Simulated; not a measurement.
**Run report: InSb, single-point calculation**

InSb (slab, 12 atoms in the cell), computed with DFT PBE+D3(BJ), scalar-relativistic, plane waves, PAW, no spin polarisation.

The structure derives from an entry of the Crystallography Open Database. It belongs to a series of runs on one base structure; here: the slab at its places in the relaxed adsorbed structure. Figures and captions count atoms from 1; the log counts them from 0 in places.

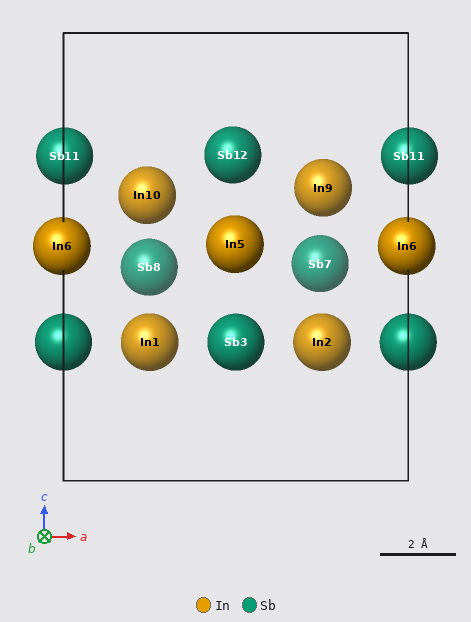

Fig. 1: The structure (spheres-only view of the cell of the calculation, with the vacuum cut short, along the b axis; atoms are numbered from 1 in the order of the input). An atom can appear more than once, as a periodic image.

Input
```yaml
crystal:
  lattice:
    - [9.2586444657, 0.0, 0.0]
    - [0.0, 6.5468502863, 0.0]
    - [0.0, 0.0, 24.0793222328]
  atoms:
    - { symbol: In, position: [0.25, 0.5, 0.3322352648] }
    - { symbol: In, position: [0.75, 0.5, 0.3322352648] }
    - { symbol: Sb, position: [0.5, 0.25, 0.3322352648] }
    - { symbol: Sb, position: [0.0, 0.25, 0.3322352648] }
    - { symbol: In, position: [0.4973644508, 0.0768546986, 0.4415087917] }
    - { symbol: In, position: [-0.0046144912, 0.0635447783, 0.4394377477] }
    - { symbol: Sb, position: [0.7445597277, 0.8142302293, 0.419815799] }
    - { symbol: Sb, position: [0.2488552316, 0.8227638206, 0.4158367608] }
    - { symbol: In, position: [0.7531178987, 0.5041027893, 0.5044148023] }
    - { symbol: In, position: [0.24289086, 0.5037494713, 0.4961131422] }
    - { symbol: Sb, position: [0.003571888, 0.2853901937, 0.5398546463] }
    - { symbol: Sb, position: [0.4912070812, 0.3125635437, 0.5410418824] }
basis:
  ecutwfc: 420
kpoints:
  mp_grid: { grid: [2, 3, 1] }
hamiltonian:
  xc: pbe
  dispersion: d3bj
scf:
  occupations: { method: gaussian, width: 0.1 }
output:
  forces: true
  eigenvalues: true
  write_density: true
  volumetric_format: npy
efield:
  axis: 3
  dipole_correction: true
  ramp_width: 0.04
```

Command:
```bash
dft run input.yaml --threads 4 --pin off --max-ram 10240MiB --backend cpu --events-out ev --progress --plain --runs-dir out
```

The program's output
```
Engine: dft, aarch64-unknown-linux-gnu
Pseudopotentials: kind: paw
Pseudopotential: In, paw, valence charge 13, recommended cutoff 420 eV (normal), In.paw
Pseudopotential: Sb, paw, valence charge 15, recommended cutoff 420 eV (normal), Sb.paw
Functional definition: PBE
  parameter kappa = 0.804
  parameter beta = 0.06672455060314922
  exchange = pbe_x(kappa = kappa, mu = beta*pi^2/3)
  correlation = pbe_c(beta = beta)
Crystal: 12 atoms, lattice volume = 1459.567 Å³
Basis set: ecut = 420 eV, 28463 PW (Γ), exchange–correlation on 128×90×324 points (8 copies of the dense FFT grid, shifted against one another)
Bands: 101, of which v1, the nominal top of the filled ones, is band 84 counted from 1 (83 counted from 0)
Symmetry: 1 space group operations
Space group: P1 (ITA 1), of the structure as read, at distance tolerance 1.1e-4 Å
k-points: 4 of 6 (time reversal used)
Non-local potential: In, projectors of the file, l = 0: 2, l = 1: 2, l = 2: 2, l = 3: 2
Non-local potential: Sb, projectors of the file, l = 0: 2, l = 1: 2, l = 2: 2, l = 3: 2
PAW form: soft (Blöchl's): semilocal exchange-correlation on the pseudo side does not see the compensation charge
PAW one-centre angular grid: In, 590 points (default); XC on 64 Gauss nodes
PAW one-centre angular grid: Sb, 590 points (default); XC on 64 Gauss nodes
Initial density: superposition of atomic densities (neutral atoms: chi_scale 0, normalization atom), corrected by the library's trained network
Initial wavefunctions: pseudopotential atomic-orbital guess
Functional: x = pbe(κ = 0.804, μ = 0.2195149727645171), c = pbe(β = 0.06672455060314922)
SCF iter   1: F=—  HF=-72494.368183 eV  |F-HF|=—  |Δ(HF+E_count)|=         —  Δρ=1.37e-3  dr2=1.20e-1  ethr=1.77e-3  p=-0.097 e·Å  D=-1.21e-2 V/Å  ΔV_dip=0.29 eV  dr2_dipole=3.38e-3  V_vac-E_F(+/−)=4.52/4.23 eV  ⟨swp⟩=7.2  Hψ=1669  notcnv=0  defer=1
efield: sawtooth ramp at fractional position 0.9166 (placed from the atoms, in the widest stretch of the axis that holds none; the zero of the levels goes with the place), width 0.0400; the density the first Hamiltonian is built on has a dipole p = -0.097 e·Å; the dipole correction subtracts the counter field D = -1.21e-2 V/Å, which shifts the + side's vacuum level by +0.29 eV against the − side's; the planar-averaged density in the ramp window peaks in size at 6.4e-7 e/Å³
preconditioner: auto → LDOS  [insulator: Δε(μ)=0.193 eV  Ē_g=12.535 eV  σ=0.100 eV  W_gap=0.82  n_scr=160 (ndim 8)  ℏωp=10.1 eV  f_vac=0.665  D(μ)=2.07/eV (n_scr^D=2)  ε∞_Penn≈1.6  β→1.0]
SCF iter   2: F=—  HF=-72494.362810 eV  |F-HF|=—  |Δ(HF+E_count)|=   5.37e-3  Δρ=1.28e-3  dr2=8.22e-2  ethr=7.14e-5  p=-0.040 e·Å  D=-4.96e-3 V/Å  ΔV_dip=0.12 eV  dr2_dipole=1.85e-3  V_vac-E_F(+/−)=4.48/4.36 eV  ⟨swp⟩=2.8  Hψ=783  notcnv=0  defer=35
SCF iter   3: F=—  HF=-72494.344334 eV  |F-HF|=—  |Δ(HF+E_count)|=   1.85e-2  Δρ=3.05e-4  dr2=3.35e-3  ethr=4.90e-5  p=-0.056 e·Å  D=-6.96e-3 V/Å  ΔV_dip=0.17 eV  dr2_dipole=3.57e-5  V_vac-E_F(+/−)=4.45/4.28 eV  ⟨swp⟩=2.0  Hψ=637  notcnv=0  defer=35
SCF iter   4: F=—  HF=-72494.344067 eV  |F-HF|=—  |Δ(HF+E_count)|=   2.68e-4  Δρ=1.13e-4  dr2=4.87e-4  ethr=1.99e-6  p=-0.059 e·Å  D=-7.34e-3 V/Å  ΔV_dip=0.18 eV  dr2_dipole=1.05e-5  V_vac-E_F(+/−)=4.46/4.29 eV  ⟨swp⟩=2.0  Hψ=642  notcnv=0  defer=35
SCF iter   5: F=—  HF=-72494.344014 eV  |F-HF|=—  |Δ(HF+E_count)|=   5.31e-5  Δρ=3.27e-5  dr2=3.01e-5  ethr=2.90e-7  p=-0.057 e·Å  D=-7.09e-3 V/Å  ΔV_dip=0.17 eV  dr2_dipole=2.97e-6  V_vac-E_F(+/−)=4.45/4.28 eV  ⟨swp⟩=2.0  Hψ=585  notcnv=0  defer=35
SCF iter   6: F=—  HF=-72494.344231 eV  |F-HF|=—  |Δ(HF+E_count)|=   2.17e-4  Δρ=1.25e-5  dr2=4.46e-6  ethr=1.79e-8  p=-0.058 e·Å  D=-7.19e-3 V/Å  ΔV_dip=0.17 eV  dr2_dipole=8.53e-8  V_vac-E_F(+/−)=4.45/4.28 eV  ⟨swp⟩=2.0  Hψ=674  notcnv=0  defer=33
SCF iter   7: F=—  HF=-72494.344234 eV  |F-HF|=—  |Δ(HF+E_count)|=   2.94e-6  Δρ=3.58e-6  dr2=3.45e-7  ethr=2.66e-9  p=-0.058 e·Å  D=-7.17e-3 V/Å  ΔV_dip=0.17 eV  dr2_dipole=4.24e-8  V_vac-E_F(+/−)=4.45/4.28 eV  ⟨swp⟩=2.0  Hψ=626  notcnv=0  defer=33
SCF iter   8: F=-72494.344234 eV  HF=-72494.344234 eV  |F-HF|=6.26e-8  |Δ(HF+E_count)|=   4.79e-7  Δρ=1.38e-6  dr2=4.83e-8  ethr=5.95e-11  p=-0.058 e·Å  D=-7.18e-3 V/Å  ΔV_dip=0.17 eV  dr2_dipole=8.35e-10  V_vac-E_F(+/−)=4.45/4.28 eV  ⟨swp⟩=17.2  Hψ=2239  notcnv=0
SCF 1 converged in 8 iterations: F = -72494.344234 eV  dr2 = 4.83e-8
  greatest PAW one-centre occupation: 0.996 electrons in one spin orbital (limit 2), on the Sb atom at site 3 (counted from 0), in its partial waves of l = 2
```

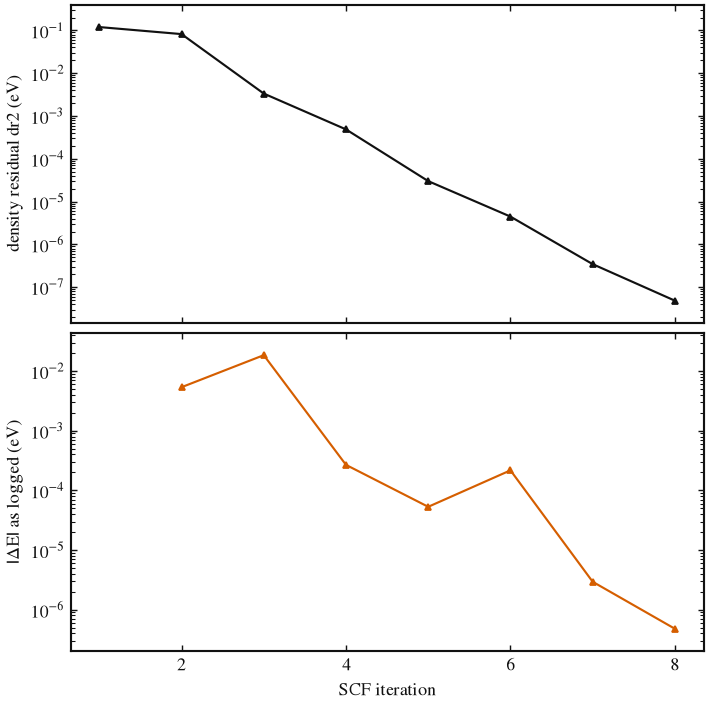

Fig. 2: Convergence of the self-consistent field: density residual dr2 and size of the energy change against the SCF iteration. The residual falls at every step.

```
SCF converged after 8 iterations
Free energy (F): -72494.344234 eV
Harris-Foulkes:  -72494.344234 eV  (|F-HF|=6.26e-8)
Internal energy: -72494.332646 eV  (E = F + TS)
E sigma→0 (E₀):  -72494.338440 eV
Entropy (-TS):   -0.011589 eV (-0.966 meV/atom)
Fermi energy:    -1.074494 eV
Dipole field:    D = -0.007197 V/Å  (p = -0.058055 e·Å, saw-weighted, corrected)
Work function:   Φ+ = 4.4547 eV   Φ− = 4.2814 eV
Levels:          The Fermi level and band energies are counted from a zero that moves with the ramp; work functions are not
--- Per-component energies (eV) ---
  E_band       = -2956.415276
  E_kinetic    = 2687.911501
  E_local      = -108316.719348  (includes V_loc(G=0)·N_el)
  E_nonlocal   = 4373.700780
  E_hartree    = 52121.824490
  E_xc         = -2116.335733
  E_vxc        = -1163.924206  (∫ρ·V_xc dr)
  E_paw        = -52377.013970  (= ΣΔE_a)
  E_vpaw       = -4780.747487  (= ΣTr[D̂ρ^β])
  E_aug_tail   = 0.000145  (compensation charges beyond the density's cutoff)
  E_efield     = 0.000209  (sawtooth field / dipole correction)
  E_vefield    = -0.266948  (∫n·V_field dr)
  E_ewald      = 31134.749924
  E_disp       = -2.450644  (pairwise vdW)
  E_smearing   = -0.011589  (= −TS)
  E_closure    = 0.000000  (closes the sum)
  Σ components = -72494.344234   (vs F -72494.344234, Δ=0.00e0)
--- Forces (eV/Å), atoms counted from 1 ---
  atom   1  In     0.00514232    -0.18462512     0.64945955
  atom   2  In    -0.00346363    -0.13898557     0.72489922
  atom   3  Sb    -0.00470862     0.12312053    -0.70582031
  atom   4  Sb    -0.00970758     0.17915531    -0.74972662
  atom   5  In     0.05127658     0.04391694     0.02141531
  atom   6  In    -0.04037843     0.05540929    -0.06420538
  atom   7  Sb     0.00355312    -0.00706315     0.02056058
  atom   8  Sb    -0.00355280     0.02328708     0.00474511
  atom   9  In    -0.10287207    -0.11845242    -0.20209197
  atom  10  In     0.03051304    -0.00400502    -0.01809972
  atom  11  Sb    -0.08757656     0.12252125     0.18955987
  atom  12  Sb     0.16177442    -0.09430024     0.12932233
  max |Σ_I F_I| component: 2.11e-5 eV/Å
--- Band table (eV) ---
  k-point 0: bands = ["-29.7466", "-29.7330", "-29.7215", "-29.7058", "-29.7011", "-29.6982", "-29.6936", "-29.6865", "-29.6721", "-29.6686", "-29.4359", "-29.4295", "-29.4012", "-29.3941", "-29.3871", "-29.3783", "-29.3739", "-29.3439", "-29.3430", "-29.3430", "-29.3375", "-29.3364", "-29.3345", "-29.3194", "-29.2567", "-29.2545", "-29.2420", "-29.2403", "-29.2176", "-29.2167", "-15.8422", "-15.8299", "-15.8052", "-15.7929", "-15.7808", "-15.7761", "-15.7609", "-15.7557", "-15.7513", "-15.7413", "-15.7304", "-15.7251", "-15.7082", "-15.6823", "-15.6702", "-15.6675", "-15.6633", "-15.6517", "-15.6420", "-15.6267", "-15.5726", "-15.5565", "-15.5433", "-15.5242", "-15.5227", "-15.5133", "-15.4973", "-15.4865", "-15.4809", "-15.4715", "-11.0859", "-10.1384", "-10.0890", "-9.7854", "-9.6092", "-9.4278", "-6.4462", "-6.3882", "-6.1449", "-6.0667", "-5.1185", "-4.2175", "-3.8194", "-3.2629", "-2.8684", "-2.7947", "-2.7854", "-2.6449", "-2.4458", "-2.2714", "-1.9068", "-1.8837", "-1.5669", "-1.1508", "-0.8128", "-0.6523", "-0.1969", "0.1334", "0.5621", "0.6801", "0.9304", "1.1694", "1.3795", "1.5325", "1.6492", "2.1262", "2.4531", "2.4759", "2.8751", "2.9935", "3.0512"]
  k-point 1: bands = ["-29.7466", "-29.7330", "-29.7215", "-29.7058", "-29.7011", "-29.6982", "-29.6936", "-29.6865", "-29.6721", "-29.6686", "-29.4359", "-29.4295", "-29.4012", "-29.3941", "-29.3871", "-29.3783", "-29.3739", "-29.3439", "-29.3431", "-29.3430", "-29.3375", "-29.3364", "-29.3345", "-29.3194", "-29.2567", "-29.2545", "-29.2420", "-29.2403", "-29.2176", "-29.2167", "-15.8435", "-15.8280", "-15.8050", "-15.7929", "-15.7810", "-15.7758", "-15.7610", "-15.7554", "-15.7517", "-15.7409", "-15.7300", "-15.7251", "-15.7074", "-15.6800", "-15.6696", "-15.6669", "-15.6628", "-15.6506", "-15.6420", "-15.6265", "-15.5747", "-15.5605", "-15.5442", "-15.5252", "-15.5243", "-15.5150", "-15.4973", "-15.4860", "-15.4807", "-15.4711", "-10.8236", "-10.1763", "-10.0282", "-10.0046", "-9.7486", "-9.4150", "-6.5441", "-6.3190", "-6.1995", "-6.0155", "-5.4613", "-4.5292", "-3.2862", "-3.1939", "-3.1843", "-2.8681", "-2.7587", "-2.4878", "-2.0903", "-1.9088", "-1.8724", "-1.7592", "-1.6627", "-1.5711", "-0.9701", "-0.5587", "0.0445", "0.3539", "0.5797", "0.7513", "1.0431", "1.1213", "1.4092", "1.5779", "1.9413", "2.4582", "2.8259", "2.8564", "3.0519", "3.0821", "3.3974"]
  k-point 2: bands = ["-29.7465", "-29.7330", "-29.7215", "-29.7058", "-29.7011", "-29.6982", "-29.6936", "-29.6865", "-29.6721", "-29.6686", "-29.4358", "-29.4295", "-29.4012", "-29.3941", "-29.3871", "-29.3783", "-29.3739", "-29.3439", "-29.3430", "-29.3429", "-29.3375", "-29.3365", "-29.3345", "-29.3194", "-29.2567", "-29.2545", "-29.2419", "-29.2403", "-29.2176", "-29.2168", "-15.8406", "-15.8312", "-15.8041", "-15.7930", "-15.7831", "-15.7767", "-15.7565", "-15.7551", "-15.7476", "-15.7358", "-15.7347", "-15.7329", "-15.7022", "-15.6868", "-15.6703", "-15.6679", "-15.6601", "-15.6515", "-15.6402", "-15.6340", "-15.5645", "-15.5618", "-15.5400", "-15.5303", "-15.5203", "-15.5151", "-15.4967", "-15.4860", "-15.4816", "-15.4723", "-10.7844", "-10.7117", "-9.8890", "-9.8172", "-9.5190", "-9.5095", "-6.5222", "-6.4818", "-5.6561", "-5.5891", "-4.7228", "-4.6645", "-3.8064", "-3.7283", "-3.1097", "-3.0524", "-2.7847", "-2.7610", "-2.7386", "-2.6881", "-2.0260", "-1.8891", "-1.7199", "-1.6804", "-0.4593", "-0.4231", "0.5231", "0.6197", "0.9015", "0.9442", "1.1852", "1.3022", "1.4400", "1.4789", "2.2106", "2.2909", "2.6156", "2.6532", "2.8083", "2.9187", "3.4569"]
  k-point 3: bands = ["-29.7466", "-29.7330", "-29.7215", "-29.7058", "-29.7011", "-29.6982", "-29.6936", "-29.6865", "-29.6721", "-29.6686", "-29.4358", "-29.4295", "-29.4012", "-29.3941", "-29.3871", "-29.3783", "-29.3739", "-29.3439", "-29.3431", "-29.3429", "-29.3375", "-29.3365", "-29.3345", "-29.3194", "-29.2567", "-29.2545", "-29.2419", "-29.2403", "-29.2176", "-29.2168", "-15.8405", "-15.8310", "-15.8040", "-15.7930", "-15.7832", "-15.7764", "-15.7565", "-15.7552", "-15.7475", "-15.7359", "-15.7344", "-15.7328", "-15.7013", "-15.6855", "-15.6692", "-15.6669", "-15.6580", "-15.6508", "-15.6402", "-15.6338", "-15.5669", "-15.5646", "-15.5418", "-15.5325", "-15.5216", "-15.5167", "-15.4966", "-15.4856", "-15.4814", "-15.4718", "-10.5507", "-10.4815", "-9.9693", "-9.8956", "-9.7663", "-9.7480", "-6.2024", "-6.1605", "-5.7518", "-5.6705", "-5.3134", "-5.2793", "-3.4520", "-3.4071", "-3.3772", "-3.3440", "-2.6777", "-2.6347", "-2.3795", "-2.3246", "-2.0703", "-2.0123", "-1.6239", "-1.5885", "-0.3551", "-0.3244", "0.4197", "0.4733", "0.8296", "0.9335", "1.3569", "1.4258", "2.0505", "2.0931", "2.5461", "2.5990", "2.7315", "2.8269", "2.9730", "3.0385", "3.3781"]
```

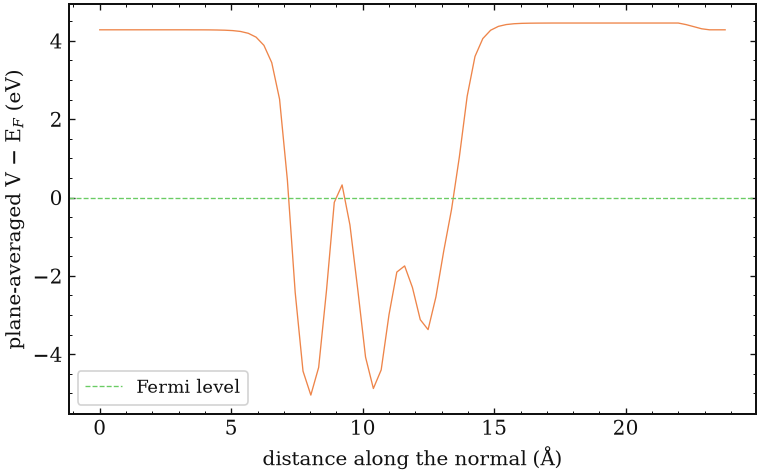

Fig. 3: Plane average of the electrostatic potential energy of an electron across the cell, from the Fermi level. The vacuum level lies 4.45 eV above the Fermi level on the upper side and 4.28 eV on the lower.

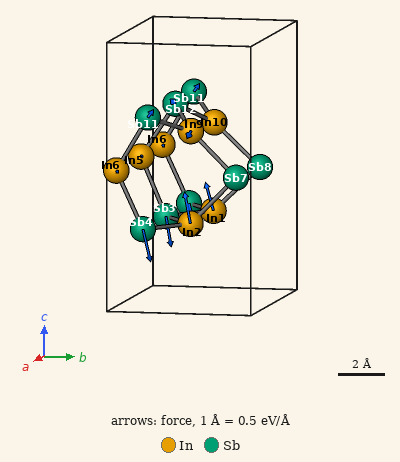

Fig. 4: Forces on the atoms as blue arrows (ball-and-stick view of the cell of the calculation, with the vacuum cut short, seen slightly off an axis; atoms are numbered from 1 in the order of the input); the smallest are left out. The largest act on Sb4 (0.77 eV/Å); In2 (0.74 eV/Å); Sb3 (0.72 eV/Å); In1 (0.68 eV/Å), among others. The geometry is not a stationary point of this energy.

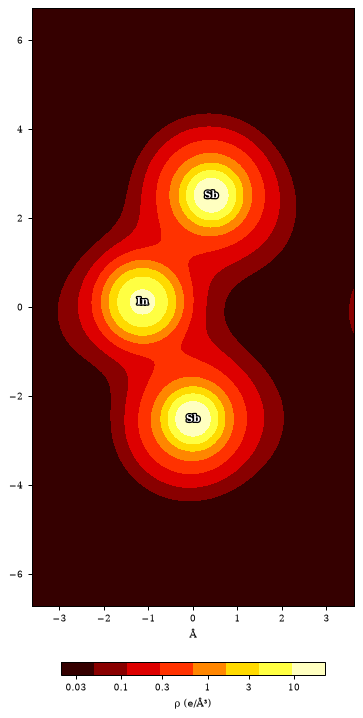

Fig. 5: Valence electron density on the (100) plane of the calculation cell, a cut from vacuum to vacuum. The section cuts through Sb and In sites. In–Sb (2.85 Å): the density is about 0.33 e/Å³ at the midpoint. In–Sb (2.87 Å): ρ is about 0.32 e/Å³ halfway. The density dies away to nearly zero in the vacuum. In a PAW calculation such maps are meaningful between the atoms, not at the nuclei.

Summary

```tsv
quantity	value
outcome	converged
electrons treated	168
free energy	−72494.3442 eV
vacuum level above the Fermi level, top face	4.45 eV
vacuum level above the Fermi level, bottom face	4.28 eV
Fermi energy	−1.074 eV
gap on the k-point mesh	0.18 eV
vacuum level above the Fermi level (upper face)	4.45 eV
largest force (length of the vector)	0.771 eV/Å
hardware	4 threads of Arm Neoverse V2, 24 GiB of memory available, shared host
wall time	15 s (CPU time 45 s)
peak memory	2.5 GiB
```
